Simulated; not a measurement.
Geometry relaxation of SiC (part 2 of 2)

SiC (16 atoms in the cell); DFT r2SCAN, scalar-relativistic, plane waves, PAW, no spin polarisation; cutoff 500 eV, 12×12×2 k-mesh, Gaussian smearing of 0.02 eV. The structure derives from an entry of the Crystallography Open Database. It belongs to a series of runs on one base structure; here: volume × 0.94, shape and atoms relaxed.

Geometry of the input (Å; fractional positions):
```
3.0162  0.0000  0.0000
-1.5081  2.6121  0.0000
0.0000  0.0000  19.7243
Si 0.3333  0.6667  0.2501
Si 0.6667  0.3333  0.7501
Si 0.3333  0.6667  0.6250
Si 0.6667  0.3333  0.1250
Si 0.0000  0.0000  0.0001
Si 0.0000  0.0000  0.5001
Si 0.3333  0.6667  0.8752
Si 0.6667  0.3333  0.3752
C  0.3333  0.6667  0.9689
C  0.6667  0.3333  0.4689
C  0.0000  0.0000  0.0939
C  0.0000  0.0000  0.5939
C  0.3333  0.6667  0.3441
C  0.6667  0.3333  0.8441
C  0.3333  0.6667  0.7187
C  0.6667  0.3333  0.2187
```

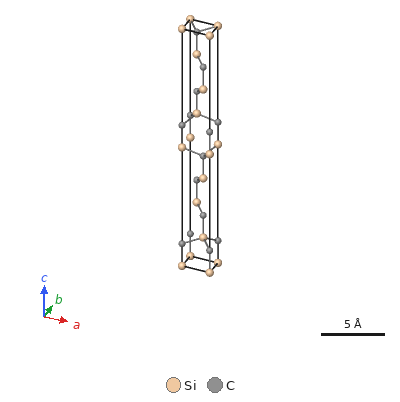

Fig. 1: The geometry at step 2 of the log (ball-and-stick view of the cell of the calculation, seen slightly off an axis).

**Output, continued**
```
relax step   3: F+E_penalty+E_count = -7130.20725049 eV  Δ(F+E_penalty+E_count) = +7.453e-7 eV  max|allowed force component| = 8.111e-3 eV/Å  Δτ_max = 0.0000 Å  P = +15.863 GPa  Ω = 155.401 Å³  fix = [volume]  reactions: volume +15.863 GPa  stress off target by 1.64e-2 GPa on what of the cell is left free  SCF on the basis re-selected at this cell (its energy is not comparable with the rows above)  (4 SCF iters)
basis re-selected at this cell: Δ(F+E_penalty+E_count) = +7.453e-7 eV, ΔP = +0.000 GPa vs the last step (what re-selecting the basis moved, of the pressure what is left beyond the Pulay correction that the steps carried, after the strain that the cell walked since its last selection, with what the two solves' SCF thresholds leave and, on support functions, any second-order correction that the steps lacked; it is no measure of the basis error at this ecutwfc). This SCF's stress stands 1.64e-2 GPa from its target on what of the cell is left free (relax.cell.stress_tol is 1.00e-1 GPa) and its largest allowed force component is 8.11e-3 eV/Å (relax.f_tol is 1.00e-2 eV/Å): within both
SCF converged after 4 iterations
Free energy (F): -7130.207250 eV
Harris-Foulkes:  -7130.207250 eV  (|F-HF|=3.55e-11)
Internal energy: -7130.207250 eV  (E = F + TS)
E sigma→0 (E₀):  -7130.207250 eV
Fermi energy:    11.268327 eV
--- Per-component energies (eV) ---
  E_band       = 244.845198
  E_kinetic    = 1116.798610
  E_local      = -801.205753  (includes V_loc(G=0)·N_el)
  E_nonlocal   = 409.971356
  E_hartree    = 256.158415
  E_xc         = -820.471156
  E_vxc        = -962.294514  (∫ρ·V_xc dr)
  E_paw        = -4964.737514  (= ΣΔE_a)
  E_vpaw       = -75.767560  (= ΣTr[D̂ρ^β])
  E_aug_tail   = 0.000073  (compensation charges beyond the density's cutoff)
  E_vtau       = 45.026261  (kinetic-family band-sum trace: ∫τ·v_τ [+ j·A + Jᵃ·Aᵃ] dr)
  E_ewald      = -2325.911627
  E_core_change = -0.809654  (= ΣΔE_core)
  E_smearing   = -0.000000  (= −TS)
  E_closure    = 0.000000  (closes the sum)
  Σ components = -7130.207250   (vs F -7130.207250, Δ=0.00e0)
--- Forces (eV/Å), atoms counted from 1 ---
  atom   1  Si     0.00000000     0.00000000     0.00809947
  atom   2  Si    -0.00000000    -0.00000000     0.00809947
  atom   3  Si    -0.00000000    -0.00000000    -0.00068691
  atom   4  Si     0.00000000     0.00000000    -0.00068691
  atom   5  Si     0.00000000     0.00000000     0.00149876
  atom   6  Si    -0.00000000     0.00000000     0.00149876
  atom   7  Si     0.00000000     0.00000000     0.00100577
  atom   8  Si    -0.00000000     0.00000000     0.00100577
  atom   9  C     -0.00000000     0.00000000    -0.00083478
  atom  10  C      0.00000000     0.00000000    -0.00083478
  atom  11  C      0.00000000     0.00000000    -0.00118608
  atom  12  C      0.00000000    -0.00000000    -0.00118608
  atom  13  C      0.00000000     0.00000000    -0.00781421
  atom  14  C     -0.00000000    -0.00000000    -0.00781421
  atom  15  C      0.00000000     0.00000000    -0.00017064
  atom  16  C     -0.00000000    -0.00000000    -0.00017064
  max |Σ_I F_I| component: 1.77e-4 eV/Å
--- Stress (GPa, compression-positive) ---
       15.871467      -0.000000      -0.000000
       -0.000000      15.871467       0.000000
       -0.000000       0.000000      15.846903
  P = ⅓ Tr σ = 15.8633 GPa (158.633 kbar)
--- Band table (eV; the first three rows and the last of 38) ---
  k-point 0: bands = ["-6.5279", "-6.2169", "-6.1744", "-5.2362", "-5.2155", "-3.7722", "-3.7384", "-2.6585", "0.9902", "2.5947", "2.6397", "5.5732", "5.5982", "8.5966", "8.6298", "9.0090", "9.0090", "9.1047", "9.1047", "9.2077", "9.2077", "9.5031", "9.5031", "9.5777", "9.5777", "9.9597", "9.9597", "10.0237", "10.0237", "10.1828", "10.2093", "10.2093", "16.5721", "16.6319", "16.9815", "17.2378", "17.4754", "17.8591", "17.8758", "18.0786", "18.0786", "18.1335", "18.1335", "18.1893", "18.5223", "18.5223", "18.6025", "18.6690"]
  k-point 1: bands = ["-6.4449", "-6.4449", "-5.7859", "-5.7859", "-4.5340", "-4.5340", "-3.0152", "-3.0152", "1.4807", "1.4807", "4.0382", "4.0382", "7.1547", "7.1547", "9.0417", "9.0417", "9.0417", "9.0417", "9.3303", "9.3303", "9.3303", "9.3303", "9.7370", "9.7370", "9.7735", "9.7735", "9.7735", "9.7735", "10.1520", "10.1520", "10.1520", "10.1520", "16.5981", "16.5981", "17.0852", "17.0852", "17.6790", "17.6790", "18.0990", "18.0990", "18.1089", "18.1089", "18.1089", "18.1089", "18.5569", "18.5569", "18.5569", "18.5569"]
  k-point 2: bands = ["-6.3965", "-6.0867", "-6.0439", "-5.1094", "-5.0884", "-3.6529", "-3.6191", "-2.5497", "1.1132", "2.6953", "2.7407", "5.6163", "5.6426", "8.2828", "8.3995", "8.4667", "8.4987", "8.5658", "8.7433", "8.8788", "8.9584", "8.9895", "9.0516", "9.3491", "9.4059", "9.5394", "9.5890", "9.7709", "9.8853", "9.9377", "10.1061", "10.1658", "16.7568", "16.8872", "17.0299", "17.3569", "17.4309", "17.6947", "17.9379", "17.9636", "18.1047", "18.2399", "18.3545", "18.3617", "18.4937", "18.4954", "18.5623", "18.7684"]
  k-point 37: bands = ["-1.6323", "-1.6323", "-1.5088", "-1.5088", "-1.4912", "-1.4912", "-1.4376", "-1.4376", "2.2501", "2.2501", "2.4899", "2.4899", "2.5569", "2.5569", "3.0097", "3.0097", "3.7426", "3.7426", "4.4567", "4.4567", "4.7120", "4.7120", "5.1848", "5.1848", "6.7696", "6.7696", "7.1951", "7.1951", "7.3890", "7.3890", "8.0560", "8.0560", "14.2699", "14.2699", "14.7438", "14.7438", "15.5873", "15.5873", "17.1985", "17.1985", "17.6311", "17.6311", "19.9724", "19.9724", "20.3065", "20.3065", "20.5135", "20.5135"]
--- Relaxed structure (2 steps of the walk, 2 accepted, 1 SCFs on fresh bases) ---
  F+E_penalty+E_count = -7130.20725049 eV   max|allowed force component| = 8.111e-3 eV/Å   (the final SCF, on the basis selected at the relaxed cell)
  cell:  # Å, volume = 155.4006 Å³
    - [3.016261293595928, 2.8868053712485096e-11, -5.0647502867867626e-36]
    - [-1.5081306468229645, 2.6121589046913525, 4.481798437746701e-36]
    - [-3.3120630223655053e-35, 1.4720280099402247e-35, 19.72351069961529]
  atoms:
    - { symbol: Si, position: [0.3333333333333333, 0.6666666666666667, 0.2501240277012676] }
    - { symbol: Si, position: [0.6666666666666666, 0.3333333333333334, 0.7501240277012676] }
    - { symbol: Si, position: [0.3333333333333333, 0.6666666666666667, 0.6249902786228876] }
    - { symbol: Si, position: [0.6666666666666666, 0.3333333333333334, 0.12499027862288754] }
    - { symbol: Si, position: [-3.405339067120809e-35, -1.1366841574134866e-34, 8.826477143547176e-5] }
    - { symbol: Si, position: [3.090225205250841e-35, 1.0137993836389973e-34, 0.5000882647714354] }
    - { symbol: Si, position: [0.3333333333333333, 0.6666666666666667, 0.8751692555295849] }
    - { symbol: Si, position: [0.6666666666666666, 0.3333333333333334, 0.375169255529585] }
    - { symbol: C, position: [0.3333333333333333, 0.6666666666666667, 0.968915734696446] }
    - { symbol: C, position: [0.6666666666666666, 0.3333333333333334, 0.4689157346964461] }
    - { symbol: C, position: [-1.3015552723609646e-34, 1.1981265443190534e-34, 0.09385963248392482] }
    - { symbol: C, position: [1.7731501692461482e-35, -9.523569967569528e-35, 0.5938596324839248] }
    - { symbol: C, position: [0.3333333333333333, 0.6666666666666667, 0.3441195003431136] }
    - { symbol: C, position: [0.6666666666666666, 0.3333333333333334, 0.8441195003431133] }
    - { symbol: C, position: [0.3333333333333333, 0.6666666666666667, 0.7187333059513399] }
    - { symbol: C, position: [0.6666666666666666, 0.3333333333333334, 0.21873330595133986] }
```

**Trajectory as extended XYZ (Å, eV, eV/Å), 3 frames, from step=1 to step=3**
```
16
Lattice="3.0162 0.0000 0.0000 -1.5081 2.6121 0.0000 0.0000 0.0000 19.7243" Properties=species:S:1:pos:R:3:forces:R:3 step=1 energy=-7130.20724 pressure_GPa=15.86
Si    0.0000    1.7414    4.9333    0.0000   0.0000   0.0176
Si    1.5081    0.8707   14.7954    0.0000   0.0000   0.0176
Si    0.0000    1.7414   12.3275    0.0000   0.0000  -0.0032
Si    1.5081    0.8707    2.4653    0.0000   0.0000  -0.0032
Si    0.0000    0.0000    0.0018    0.0000   0.0000   0.0023
Si    0.0000    0.0000    9.8639    0.0000   0.0000   0.0023
Si    0.0000    1.7414   17.2623    0.0000   0.0000  -0.0030
Si    1.5081    0.8707    7.4001    0.0000   0.0000  -0.0030
C     0.0000    1.7414   19.1113    0.0000   0.0000  -0.0010
C     1.5081    0.8707    9.2491    0.0000   0.0000  -0.0010
C     0.0000    0.0000    1.8513    0.0000   0.0000  -0.0010
C     0.0000    0.0000   11.7134    0.0000   0.0000  -0.0010
C     0.0000    1.7414    6.7876    0.0000   0.0000  -0.0128
C     1.5081    0.8707   16.6497    0.0000   0.0000  -0.0128
C     0.0000    1.7414   14.1763    0.0000   0.0000   0.0011
C     1.5081    0.8707    4.3142    0.0000   0.0000   0.0011
16
Lattice="3.0163 0.0000 0.0000 -1.5081 2.6122 0.0000 0.0000 0.0000 19.7235" Properties=species:S:1:pos:R:3:forces:R:3 step=2 energy=-7130.20725 pressure_GPa=15.86
Si    0.0000    1.7414    4.9333    0.0000   0.0000   0.0081
Si    1.5081    0.8707   14.7951    0.0000   0.0000   0.0081
Si    0.0000    1.7414   12.3270    0.0000   0.0000  -0.0007
Si    1.5081    0.8707    2.4652    0.0000   0.0000  -0.0007
Si    0.0000    0.0000    0.0017    0.0000   0.0000   0.0015
Si    0.0000    0.0000    9.8635    0.0000   0.0000   0.0015
Si    0.0000    1.7414   17.2614    0.0000   0.0000   0.0010
Si    1.5081    0.8707    7.3997    0.0000   0.0000   0.0010
C     0.0000    1.7414   19.1104    0.0000   0.0000  -0.0008
C     1.5081    0.8707    9.2487    0.0000   0.0000  -0.0008
C     0.0000    0.0000    1.8512    0.0000   0.0000  -0.0012
C     0.0000    0.0000   11.7130    0.0000   0.0000  -0.0012
C     0.0000    1.7414    6.7872    0.0000   0.0000  -0.0078
C     1.5081    0.8707   16.6490    0.0000   0.0000  -0.0078
C     0.0000    1.7414   14.1759    0.0000   0.0000  -0.0002
C     1.5081    0.8707    4.3142    0.0000   0.0000  -0.0002
16
Lattice="3.0163 0.0000 0.0000 -1.5081 2.6122 0.0000 0.0000 0.0000 19.7235" Properties=species:S:1:pos:R:3:forces:R:3 step=3 energy=-7130.20725 pressure_GPa=15.86
Si    0.0000    1.7414    4.9333    0.0000   0.0000   0.0081
Si    1.5081    0.8707   14.7951    0.0000   0.0000   0.0081
Si    0.0000    1.7414   12.3270    0.0000   0.0000  -0.0007
Si    1.5081    0.8707    2.4652    0.0000   0.0000  -0.0007
Si    0.0000    0.0000    0.0017    0.0000   0.0000   0.0015
Si    0.0000    0.0000    9.8635    0.0000   0.0000   0.0015
Si    0.0000    1.7414   17.2614    0.0000   0.0000   0.0010
Si    1.5081    0.8707    7.3997    0.0000   0.0000   0.0010
C     0.0000    1.7414   19.1104    0.0000   0.0000  -0.0008
C     1.5081    0.8707    9.2487    0.0000   0.0000  -0.0008
C     0.0000    0.0000    1.8512    0.0000   0.0000  -0.0012
C     0.0000    0.0000   11.7130    0.0000   0.0000  -0.0012
C     0.0000    1.7414    6.7872    0.0000   0.0000  -0.0078
C     1.5081    0.8707   16.6490    0.0000   0.0000  -0.0078
C     0.0000    1.7414   14.1759    0.0000   0.0000  -0.0002
C     1.5081    0.8707    4.3142    0.0000   0.0000  -0.0002
```

**Results in brief**

```json
{"quantity": "outcome", "value": "converged"}
{"quantity": "space group (tolerance 0.01 Å)", "value": "P6₃mc (186)"}
{"quantity": "electrons treated", "value": "64"}
{"quantity": "free energy", "value": "−7130.2073 eV"}
{"quantity": "Fermi energy", "value": "11.268 eV"}
{"quantity": "gap on the k-point mesh", "value": "2.12 eV"}
{"quantity": "pressure", "value": "15.86 GPa"}
{"quantity": "final volume", "value": "155.40 Å³"}
{"quantity": "largest force (length of the vector) at the end", "value": "0.008 eV/Å"}
{"quantity": "final cell", "value": "a = 3.016 Å, b = 3.016 Å, c = 19.724 Å, α = 90.00°, β = 90.00°, γ = 120.00°"}
{"quantity": "hardware", "value": "4 threads of Oxide Virtual Turin-like (Zen 5), 32 GiB of memory available, shared host"}
{"quantity": "wall time", "value": "36 s (CPU time 2.2 min)"}
{"quantity": "peak memory", "value": "0.99 GiB"}
```

The cell is under a pressure of 15.9 GPa at this level, so it is not at its volume of zero pressure.
